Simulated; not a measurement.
# A point defect in SnO2: what the electrons do

Supercell: a = 13.00 Å, b = 6.83 Å, c = 6.83 Å, α = 90.00°, β = 90.00°, γ = 90.00°.

Level of theory: DFT PBE, scalar-relativistic, plane waves, PAW.

Core electrons are frozen (PAW), so the maps are meaningful between the atoms, not at the nuclei.

Part 1: The defect

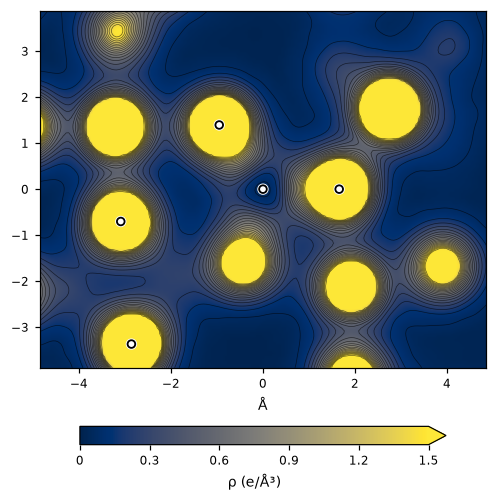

A point defect in SnO2, in a 48-site supercell (relaxed): valence pseudo-density, on a plane through the defect site (centre) and two of its neighbours; periodic copies of the defect may show near the edges. Circles mark nuclei.

Host space group Imma; k mesh 1×2×2, Gaussian smearing of 0.05 eV; spin-polarised. The whole host distorts in the relaxation (its database cell isn't a minimum at this level), so more than the defect changes. The host cell comes from a database of computed structures, not from a measurement. Periodic copies of the defect are only 6.8 Å apart, so its states may overlap. The defect started at one place with small seeded moments; other sites and spin states weren't tried.

Question: Which defect is it: a tin vacancy, an oxygen vacancy or interstitial Si?

Answer: Interstitial Si: the cell holds an extra atom off the host sites. Counted by group (filled d shells left out), the cell holds 4 valence electrons more than the perfect one, and no moment.

Part 2: States near the Fermi level

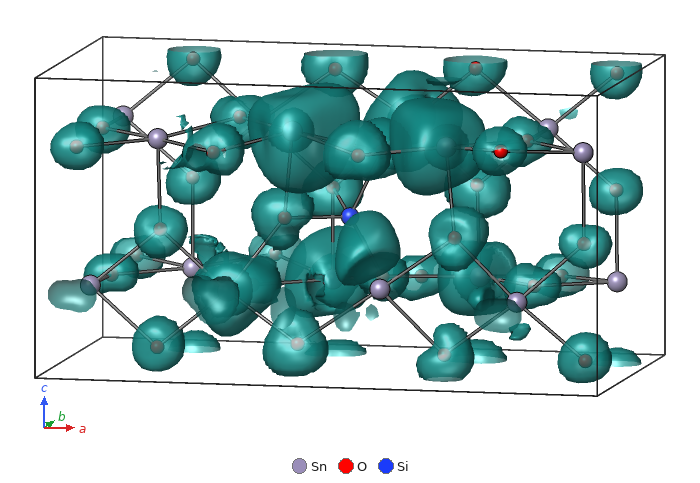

Interstitial Si in SnO2 (48-site supercell, relaxed). Density of the Kohn–Sham states between −0.25 and +0.25 eV from the Fermi level, scaled to one electron: teal surface at 0.004 1/Å³, in the supercell (defect at the centre) seen slightly off an axis.

Question: Is this a localised defect state, and where does it sit?

Answer: The summed density of these states is partly localised: about 35 % of it stands above the even share that like atoms far from the site hold, and about 10 % lies on the five atoms within 1.8 Å of the site, out of 49. The largest shares are on one Sn atom 2.9 Å from the site (under 10 %).
Shares are sums over atomic cells sized by the Bader volumes.
The cell has no gap at its Fermi level, and in so small a cell a shallow state also piles up near the site, so this doesn't show a bound level.
Projected on a minimal set of atomic orbitals, a measure other than the cells, its character is Sn 5s (40 %), O 2p (35 %) and O 2s (15 %).
The window holds 2.5 one-electron states a cell.
The perfect supercell's gap on this k mesh is 0.6 eV (semilocal functionals narrow gaps, and a coarse mesh can miss the band edges).

Part 3: Changing the charge

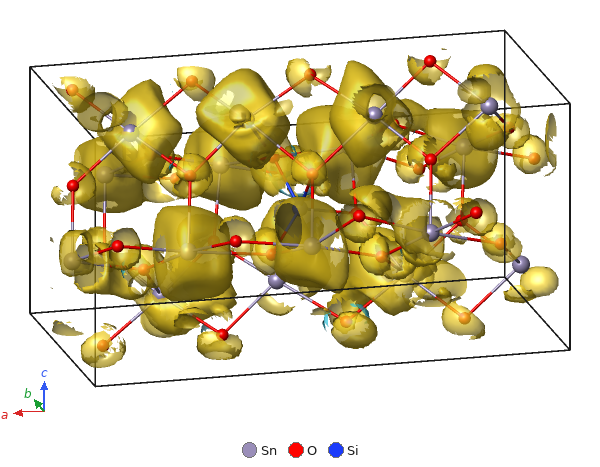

Interstitial Si in SnO2 (48-site supercell, charge +1 at the neutral defect's positions). Change of density from the neutral defect, for each electron removed, positive where density is lost: yellow surfaces at +0.003 and cyan ones at −0.003 1/Å³, in the supercell (defect at the centre) seen at an oblique angle (the regions close to the nuclei are left out). Cores are masked to 0.9 Å (Sn), 0.6 Å (O) and 0.8 Å (Si).

Host space group Imma; k mesh 1×2×2, Gaussian smearing of 0.05 eV; spin-polarised; the charge is compensated by a uniform background, with no correction for the cell's size. The whole host distorts in the relaxation (its database cell isn't a minimum at this level), so more than the defect changes. The Si atom has relaxed 0.9 Å away from where it was put; distances are from its end position. The host cell comes from a database of computed structures, not from a measurement. Periodic copies of the defect are only 6.8 Å apart, so its states may overlap. The defect started at one place with small seeded moments; other sites and spin states weren't tried.

Question: Where does the charge come from or go?

Answer: The map is the change of the whole density, so it holds the host's screening as well as the carrier: about 15 % of it stands above the even share that like atoms far from the site hold, and about 10 % lies on the five atoms within 1.8 Å of the site, out of 49. Shares are sums over atomic cells sized by the Bader volumes. Neither charge state keeps a moment in this calculation; in the one with an odd electron count both spins share partly filled bands, which isn't shown to be the ground state. The charged cell has no gap at its Fermi level and the moment changes by less than the charge: the charge is exchanged largely with partly filled bands or levels, so in this small cell it isn't a clean charge state of the defect, whatever the isolated defect does. The neutral cell has no gap at its Fermi level: its highest electrons sit in a partly filled band, so moments needn't be whole; PBE's narrow gaps, its spreading of carriers and the small cell can add to this.

Run times: 4.4 min (neutral defect), 23 s (perfect supercell), 3.8 min (state densities) and 4.7 min (charged defect), on 4 threads of Arm Neoverse N1, with other jobs on the host.
